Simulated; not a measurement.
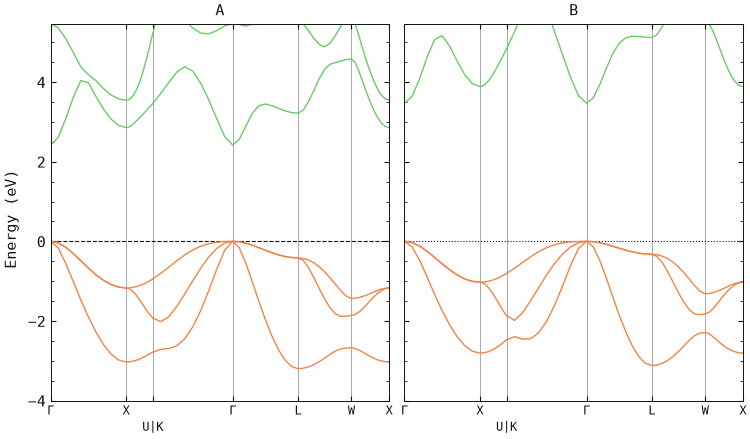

Band structures of two compounds with space group F-43m and 2 atoms in the cell that differ in one element, each in its own cell. Zero is the valence-band top, or the Fermi level for a metal. DFT, PBE, plane waves, PAW, no spin polarisation.

Q: Which panel is which compound? They are MgS and MgTe.

A: A is MgTe; B is MgS. Gaps along the path: MgS 3.47 eV (direct), at 22.7 Å³ per atom; MgTe 2.42 eV (direct), at 33.8 Å³ per atom. Going from S to the heavier Te narrows the gap by 1.05 eV.

Spin-orbit coupling is left out, which matters for Te.

Cost: of two timed runs behind this (PBE band structure), the shorter needed 1.3 s of wall time and the longer 3.2 s, on 2 threads of Arm Neoverse V2. Shared hosts; development build.
